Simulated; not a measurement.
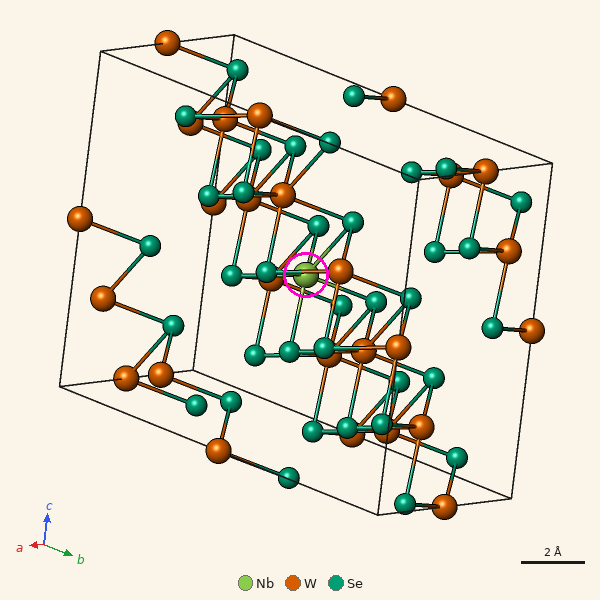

View from a general direction, drawn as a ball-and-stick model. Atoms at the boundary of the supercell (the box) are drawn once for each face, edge or corner they touch. The host is WSe$_{2}$, in a cell of 48 sites, and the cell is neutral. A ring marks the defect's site.

Question: What has been changed against the perfect crystal?

Answer: Niobium on a tungsten site (a substitutional impurity). It is bonded to six Se in a trigonal prismatic arrangement at about 2.5 Å. Some metal-metal contacts may not be counted.

Origin of the cell: a structure listed in the Materials Project, repeated into a supercell with a point defect put in. Earlier steps of the study may have refined or changed the cell and positions. It was set up as input for a calculation with the program.

The PBE+D3(BJ) relaxation behind this (48 atoms in its input) was stopped at its time limit after 15 min of wall time on 4 threads of Arm Neoverse V2, with a peak memory of 5.8 GiB. The machine was shared, and the program was a development build.
